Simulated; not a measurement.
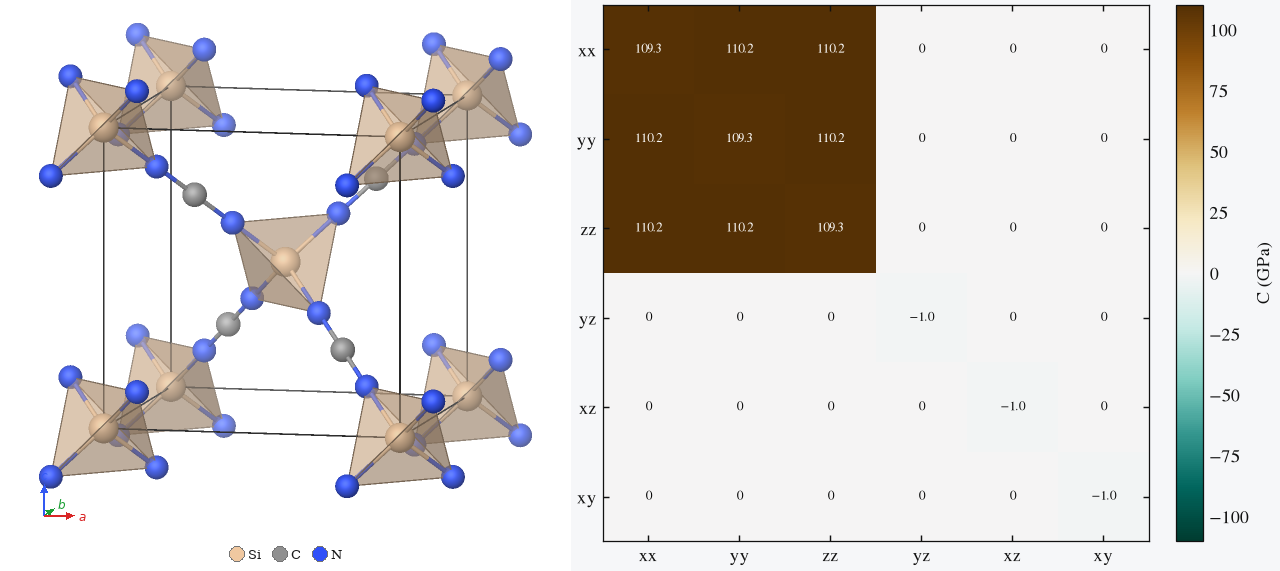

Method: elastic stress-strain coefficients at zero temperature from small strains of the given cell, Voigt order xx yy zz yz xz xy, Cartesian axes of the cell vectors; plane waves with PAW datasets, Γ-centred k mesh. Level: LDA, no spin polarisation.

- wave cutoff: 420 eV
- k mesh: 4×4×4
- occupations: fixed
- ions: relaxed
- strain amplitude: 0.002

Starting cell:
```
CELL_PARAMETERS angstrom
6.63053 0.00000 0.00000
0.00000 6.63053 0.00000
0.00000 0.00000 6.63053
ATOMIC_POSITIONS crystal
Si 0.00000 0.00000 0.00000
Si 0.50000 0.50000 0.50000
C 0.75000 0.75000 0.75000
C 0.75000 0.25000 0.25000
C 0.25000 0.25000 0.75000
C 0.25000 0.75000 0.25000
N 0.85457 0.85457 0.85457
N 0.64543 0.35457 0.35457
N 0.14543 0.14543 0.85457
N 0.35457 0.64543 0.35457
N 0.85457 0.14543 0.14543
N 0.64543 0.64543 0.64543
N 0.14543 0.85457 0.14543
N 0.35457 0.35457 0.64543
```

Stiffness matrix in Voigt order for SiC₂N₄, space group Pn-3m (No. 224). The cell is drawn beside the plot.

Its least eigenvalue is close to zero (−1.0 GPa), so the crystal is at the edge of mechanical stability.

Input file:
```
crystal:
  lattice:
    - [6.6305330572, 0.0, 0.0]
    - [0.0, 6.6305330572, 0.0]
    - [0.0, 0.0, 6.6305330572]
  atoms:
    - { symbol: Si, position: [0.0, 0.0, 0.0] }
    - { symbol: Si, position: [0.5, 0.5, 0.5] }
    - { symbol: C, position: [0.75, 0.75, 0.75] }
    - { symbol: C, position: [0.75, 0.25, 0.25] }
    - { symbol: C, position: [0.25, 0.25, 0.75] }
    - { symbol: C, position: [0.25, 0.75, 0.25] }
    - { symbol: "N", position: [0.8545680735, 0.8545680735, 0.8545680735] }
    - { symbol: "N", position: [0.6454319265, 0.3545680735, 0.3545680735] }
    - { symbol: "N", position: [0.1454319265, 0.1454319265, 0.8545680735] }
    - { symbol: "N", position: [0.3545680735, 0.6454319265, 0.3545680735] }
    - { symbol: "N", position: [0.8545680735, 0.1454319265, 0.1454319265] }
    - { symbol: "N", position: [0.6454319265, 0.6454319265, 0.6454319265] }
    - { symbol: "N", position: [0.1454319265, 0.8545680735, 0.1454319265] }
    - { symbol: "N", position: [0.3545680735, 0.3545680735, 0.6454319265] }
basis:
  ecutwfc: 420
kpoints:
  mp_grid: { grid: [4, 4, 4] }
hamiltonian:
  xc: lda
scf:
  occupations: { method: fixed }
output:
  forces: true
  stress: true
  eigenvalues: true
elastic:
  mode: relaxed_ion
  stencil: two_point
```

Command:
```bash
dft run input.yaml --threads 4 --pin off --max-ram 12288MiB --backend cpu --events-out ev --progress --plain --runs-dir out
```

Time and hardware: the LDA elastic-constant run behind this (14 atoms in its input) took 87 s of wall time on 4 threads of Intel Xeon 6975P-C (Granite Rapids), with a peak memory of 0.83 GiB. The host was shared with other jobs. The program was a development build.
